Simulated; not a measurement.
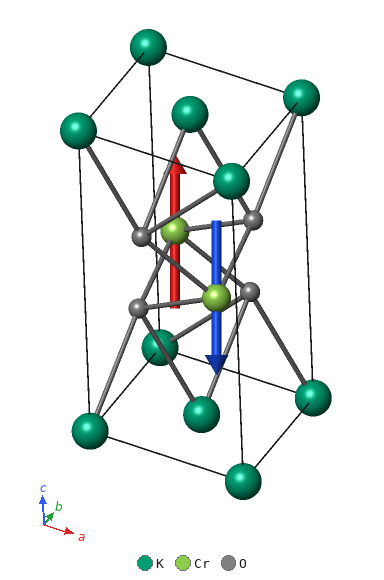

Drawn in the ball-and-stick manner and seen slightly off an axis. The cell (the run's own, in a reduced setting) is drawn as a box. Arrows are the site magnetic moments above 0.25 μB (those induced on non-metal atoms are left out); longer means larger, and red and blue are up and down (without spin-orbit coupling the axis itself is arbitrary).

This is a metastable state, 2 meV/atom above the lowest found for KCrO2. Computational set-up: DFT, PAW plane waves, r2SCAN+U, 500 eV cutoff, k-points about 0.34 Å⁻¹ apart, Fermi-Dirac smearing of 0.042 eV, U = 4.81 eV and J = 0.71 eV on Cr d, collinear spins.

**What do the arrows say about the order?**

Antiferromagnetic (within this cell). Site moments: 1 Cr +2.5 μB and 1 Cr −2.5 μB. The net spin moment of the whole cell is 0.0 μB.

The picture shows a structure as deposited in the Crystallography Open Database, scaled to 104.0 % of the listed volume; the geometry isn't optimised. The program was used for an electronic-structure calculation on it.

Run time: the run behind this (8 atoms in its input) needed 91 s (wall time) on one thread (processor not recorded). The program was a development build.
